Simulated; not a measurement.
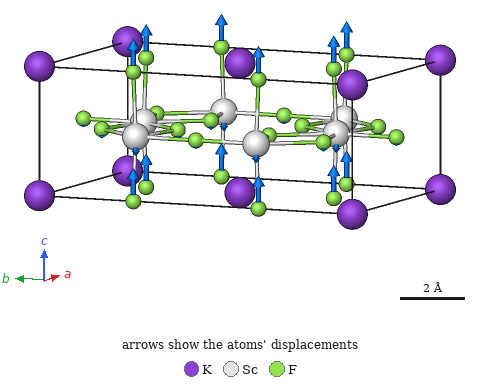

Normal modes of a crystal of KSc₂F₇, at the zone centre. The optical levels lie at 79, 92, 98, 102, 122, 130, 142, 150, 158, 163, 170, 183, 186, 239, 268, 296, 309, 329, 346, 349, 359, 363, 421, 424, 428, 463, 509 cm⁻¹. One mode is drawn. Displacements are drawn as blue arrows; their common scale and sign are arbitrary. Style: ball-and-stick. Shown: the conventional cell (2 times the calculation's cell), from a free direction. Lengths and directions refer to the drawn axes. Only the shorter bonds are drawn.

Method: DFT PBE, scalar-relativistic, plane waves, PAW. Settings: plane-wave cutoff 420 eV; k-point mesh 4 × 4 × 6; occupations gaussian; smearing width 0.05 eV; no spin polarisation.

Frequencies are those without the non-analytic (LO–TO) term.

Question: Which of these frequencies is the drawn mode's?

Answer: The level at 428 cm⁻¹. This is the B₁u mode, optical level 25 of 27, counted from below, infrared-active by symmetry. The K atoms stay at rest; the F (4i) sublattice moves against the Sc and F (8q) and F (2c) sublattices, along c; of the bonds it mainly stretches F–Sc, some lengthening while others shorten; the kinetic energy is shared as F 82 %, Sc 18 %.

The PBE phonon run behind this needed 72 s on 2 threads of Intel Xeon 6975P-C (Granite Rapids), with a peak memory of 0.66 GiB. The command was `dft run input.yaml --threads 2 --pin off --max-ram 5120MiB --backend cpu --events-out ev --progress --plain --runs-dir out`. The host was shared with other jobs. The program was a development build.
